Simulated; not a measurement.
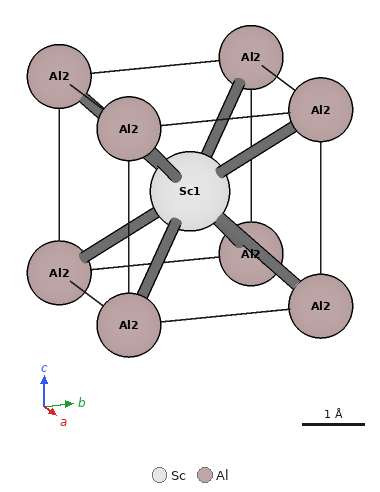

Fig. 1: The structure (ball-and-stick view of the cell of the calculation, seen slightly off an axis; atoms are numbered from 1 in the order of the input).

## Band-structure calculation, with input and output: ScAl

System: ScAl (Pm-3m, 2 atoms in the cell).
Method: DFT PBEsol, scalar-relativistic, plane waves, PAW, no spin polarisation.

The structure derives from a Materials Project entry. Figures and captions count atoms from 1; the log counts them from 0 in places.

Input:
```yaml
crystal:
  lattice:
    - [3.3444038964, 0.0, 0.0]
    - [0.0, 3.3444038964, 0.0]
    - [0.0, 0.0, 3.3444038964]
  atoms:
    - { symbol: Sc, position: [0.5, 0.5, 0.5] }
    - { symbol: Al, position: [0.0, 0.0, 0.0] }
basis:
  ecutwfc: 420
kpoints:
  mp_grid: { grid: [12, 12, 12] }
  band_path:
    path:
      - [[0.0, 0.0, 0.0], [0.0, 0.5, 0.0], [0.5, 0.5, 0.0], [0.0, 0.0, 0.0], [0.5, 0.5, 0.5], [0.0, 0.5, 0.0]]
      - [[0.5, 0.5, 0.5], [0.5, 0.5, 0.0]]
    npoints: 14
hamiltonian:
  xc: pbesol
scf:
  occupations: { method: gaussian, width: 0.1 }
  n_extra_bands: 6
output:
  forces: true
  stress: true
  eigenvalues: true
  populations: true
  dos: { projected: true, de: 0.02, nscf_kmesh: { grid: [18, 18, 18] } }
  bader: true
  write_density: true
  write_potential: true
  elf: true
  volumetric_format: npy
```

Machine: 1 thread of Intel Xeon (Sapphire Rapids), 192 GiB of memory available, shared host.

Command:
```bash
dft run input.yaml --threads 1 --pin off --max-ram 2560MiB --backend cpu --events-out ev --progress --plain --runs-dir out
```

What the program printed:
```
scf.n_extra_bands = 6 over 7 filled bands (N_el = 14.0): the run solves 13 bands
Engine: dft, x86_64-unknown-linux-gnu
Pseudopotentials: kind: paw
Pseudopotential: Sc, paw, valence charge 11, recommended cutoff 420 eV (normal), Sc.paw
Pseudopotential: Al, paw, valence charge 3, recommended cutoff 420 eV (normal), Al.paw
Functional definition: PBEsol
  exchange = pbesol_x
  correlation = pbesol_c
Crystal: 2 atoms, lattice volume = 37.407 Å³
Basis set: ecut = 420 eV, 739 PW (Γ), exchange–correlation on 48×48×48 points (8 copies of the dense FFT grid, shifted against one another)
Bands: 13, of which v1, the nominal top of the filled ones, is band 7 counted from 1 (6 counted from 0)
Symmetry: 48 space group operations
Space group: Pm-3m (ITA 221), of the structure as read, at distance tolerance 3.3e-5 Å
k-points: 84 of 1728
Non-local potential: Sc, projectors of the file, l = 0: 3, l = 1: 2, l = 2: 3, l = 3: 1
Non-local potential: Al, projectors of the file, l = 0: 2, l = 1: 2, l = 2: 1
PAW form: soft (Blöchl's): semilocal exchange-correlation on the pseudo side does not see the compensation charge
PAW frozen core: Sc, regenerated for the run's functional, and the local potential with it (the file was generated under x = pbe(κ = 0.804, μ = 0.2195149727645171), c = pbe(β = 0.06672455060314922))
PAW frozen core: Al, regenerated for the run's functional, and the local potential with it (the file was generated under x = pbe(κ = 0.804, μ = 0.2195149727645171), c = pbe(β = 0.06672455060314922))
PAW one-centre angular grid: Sc, 590 points (default); XC on 64 Gauss nodes
PAW one-centre angular grid: Al, 110 points (default); XC on 64 Gauss nodes
Initial density: superposition of atomic densities (neutral atoms: chi_scale 0, normalization atom), corrected by the library's trained network
Initial wavefunctions: pseudopotential atomic-orbital guess
Functional: x = pbesol(κ = 0.804, μ = 0.12345679012345678), c = pbesol(β = 0.046)
SCF iter   1: F=—  HF=-2636.854057 eV  |F-HF|=—  |Δ(HF+E_count)|=         —  Δρ=2.51e-3  dr2=3.15e-3  ethr=1.77e-3  ⟨swp⟩=5.0  Hψ=5501  notcnv=0
preconditioner: auto → none  [insulator: Δε(μ)=0.107 eV  Ē_g=6.221 eV  σ=0.100 eV  W_gap=0.52  n_scr=6 (ndim 8)  ℏωp=14.9 eV  f_vac=0.000  D(μ)=0.69/eV (n_scr^D=0)  ε∞_Penn≈6.7]
SCF iter   2: F=—  HF=-2636.852571 eV  |F-HF|=—  |Δ(HF+E_count)|=   1.49e-3  Δρ=1.01e-3  dr2=5.13e-4  ethr=2.25e-5  ⟨swp⟩=1.8  Hψ=2027  notcnv=0
SCF iter   3: F=—  HF=-2636.852413 eV  |F-HF|=—  |Δ(HF+E_count)|=   1.58e-4  Δρ=1.36e-4  dr2=4.35e-6  ethr=3.66e-6  ⟨swp⟩=2.0  Hψ=1229  notcnv=0
SCF iter   4: F=—  HF=-2636.852416 eV  |F-HF|=—  |Δ(HF+E_count)|=   3.05e-6  Δρ=3.74e-5  dr2=2.35e-7  ethr=3.10e-8  ⟨swp⟩=2.0  Hψ=1200  notcnv=0
iter 5 did not close the SCF: its close was put off for the readings that it lacked (scf_convergence_deferred on its scf_iter line)
SCF iter   5: F=-2636.852416 eV  HF=-2636.852416 eV  |F-HF|=3.66e-9  |Δ(HF+E_count)|=   5.02e-8  Δρ=4.26e-6  dr2=5.72e-9  ethr=1.68e-9  ⟨swp⟩=1.2  Hψ=1017  notcnv=0
SCF iter   6: F=-2636.852416 eV  HF=-2636.852416 eV  |F-HF|=9.87e-11  |Δ(HF+E_count)|=  9.91e-10  Δρ=5.76e-7  dr2=1.37e-10  ethr=4.08e-11  ⟨swp⟩=6.8  Hψ=5510  notcnv=0
SCF 1 converged in 6 iterations: F = -2636.852416 eV  dr2 = 1.37e-10
  greatest PAW one-centre occupation: 0.998 electrons in one spin orbital (limit 2), on the Sc atom at site 0 (counted from 0), in its partial waves of l = 0
NSCF: frozen V_eff on 86 k-points
NSCF: frozen V_eff on 220 k-points
SCF converged after 6 iterations
Free energy (F): -2636.852416 eV
Harris-Foulkes:  -2636.852416 eV  (|F-HF|=9.87e-11)
Internal energy: -2636.848933 eV  (E = F + TS)
E sigma→0 (E₀):  -2636.850675 eV
Entropy (-TS):   -0.003483 eV (-1.742 meV/atom)
Fermi energy:    9.782874 eV
--- Per-component energies (eV) ---
  E_band       = -147.255453
  E_kinetic    = 285.319814
  E_local      = -908.527107  (includes V_loc(G=0)·N_el)
  E_nonlocal   = 94.924664
  E_hartree    = 329.890788
  E_xc         = -143.420789
  E_vxc        = -158.612071  (∫ρ·V_xc dr)
  E_paw        = -1387.185401  (= ΣΔE_a)
  E_vpaw       = -120.142074  (= ΣTr[D̂ρ^β])
  E_aug_tail   = 0.000009  (compensation charges beyond the density's cutoff)
  E_ewald      = -907.999076
  E_core_change = 0.148164  (= ΣΔE_core)
  E_smearing   = -0.003483  (= −TS)
  E_closure    = 0.000000  (closes the sum)
  Σ components = -2636.852416   (vs F -2636.852416, Δ=0.00e0)
--- Forces (eV/Å), atoms counted from 1 ---
  atom   1  Sc     0.00000000    -0.00000000    -0.00000000
  atom   2  Al    -0.00000000     0.00000000     0.00000000
  max |Σ_I F_I| component: 4.17e-30 eV/Å
--- Stress (GPa, compression-positive) ---
       -0.008564       0.000000      -0.000000
        0.000000      -0.008564       0.000000
        0.000000       0.000000      -0.008564
  P = ⅓ Tr σ = -0.0086 GPa (-0.086 kbar)
--- Band table (eV; the first three rows and the last of 84) ---
  k-point 0: bands = ["-39.3614", "-18.0373", "-18.0373", "-18.0373", "1.2608", "9.0903", "9.0903", "12.5808", "12.5808", "12.5808", "13.6222", "13.6222", "13.6222"]
  k-point 1: bands = ["-39.3603", "-18.0509", "-18.0361", "-18.0361", "1.3621", "8.9929", "9.1421", "12.2460", "12.2460", "12.5962", "13.3394", "14.0236", "14.0236"]
  k-point 2: bands = ["-39.3573", "-18.0877", "-18.0329", "-18.0329", "1.6617", "8.6136", "9.2907", "11.7202", "11.7202", "12.6389", "12.9304", "14.7557", "14.7557"]
  k-point 83: bands = ["-39.3130", "-18.1801", "-18.1801", "-18.1801", "7.1991", "7.1991", "7.1991", "9.4490", "12.7602", "12.7602", "12.7602", "13.6757", "13.6757"]
--- Löwdin populations: 2 sites ---
  site symbol       q [e]
     0     Sc     10.4796
     1     Al      3.4492
  spilling = 0.005087 (of n_electrons = 14.000000)
--- Bader charges: 2 sites ---
  site symbol  charge [e]  shift [e]
     0     Sc      1.0947     0.0000
     1     Al     -1.0947     0.0000
  estimated error of the sums over rays = 2.0e-4 e
```

File bader_charges.tsv:
```
# site	symbol	x_ang	y_ang	z_ang	partial_charge_e	electrons	volume_ang3	relative_density_drop	shared_charge_e	partial_wave_shift_e
# quadrature_error_electrons = 2.0e-4
0	Sc	1.6722	1.6722	1.6722	1.09471	19.90529	13.34	-	1.09471	0.00002
1	Al	0.0000	0.0000	0.0000	-1.09471	14.09471	24.07	-	-1.09471	0.00002
```

File populations.tsv:
```
# site	symbol	l	j	q
# orbitals = lowdin
# n_electrons = 14.000000
# spilling = 0.005087
0	Sc	0_3S	-	1.931184
0	Sc	0_4S	-	0.458026
0	Sc	1_3P	-	5.981923
0	Sc	2_3D	-	2.108471
1	Al	0_3S	-	1.024075
1	Al	1_3P	-	2.425105
```

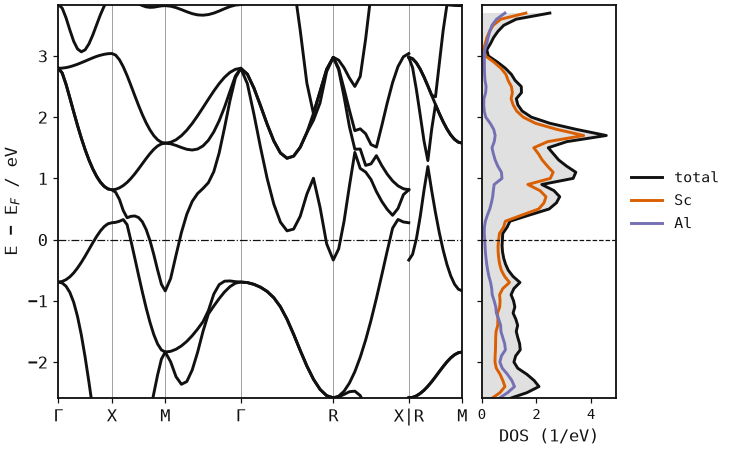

Fig. 2: Band structure along Γ–X–M–Γ–R–X|R–M and density of states (projected on Löwdin-orthogonalised atomic shells), with energies from the Fermi level. Bands cross the Fermi level: a metal at this level of theory.

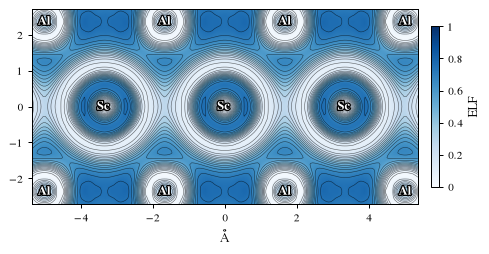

Fig. 3: ELF on the (110) plane of the conventional cell. Atoms in the plane: Sc and Al. Sc–Al (2.90 Å): the ELF is about 0.30 at the midpoint (no shared electron pair). The strong features right at Sc lie inside the PAW spheres (semicore, d or f shells) and say nothing about bonding. In a PAW calculation such maps are meaningful between the atoms, not at the nuclei.

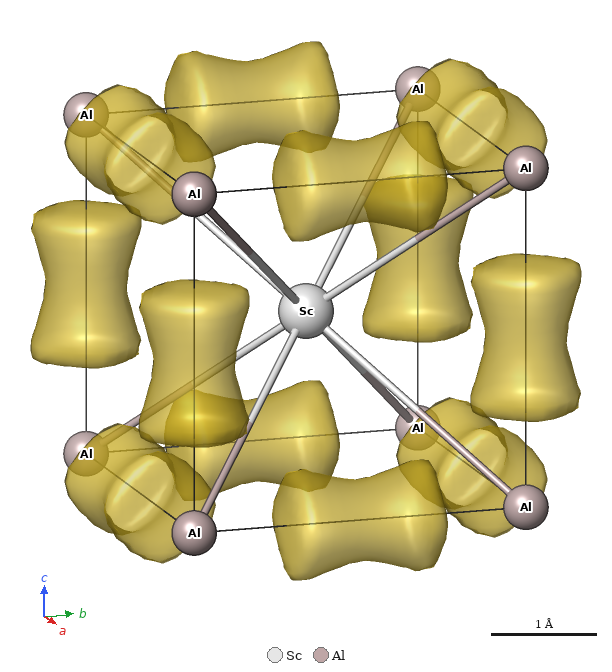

Fig. 4: Isosurface of the electron localisation function at 0.7 (yellow), seen slightly off an axis. Only the valence region is drawn (cores and ρ < 0.01 e/Å³ removed). Sticks mark near contacts. The outline is the cell set on symmetry axes. Values along some short contacts: Sc–Al (2.90 Å): the ELF is about 0.30 at the midpoint; no shared electron pair.

Key numbers:

| quantity | value |
| --- | --- |
| outcome | converged |
| space group (tolerance 0.01 Å) | Pm-3m (221) |
| electrons treated | 14 |
| free energy | −2636.8524 eV |
| Fermi energy | 9.783 eV |
| gap on the k-point mesh | none (metallic) |
| pressure | −0.01 GPa |
| largest force (length of the vector) | under 0.001 eV/Å |
| wall time | 14 s |
| peak memory | 0.38 GiB |
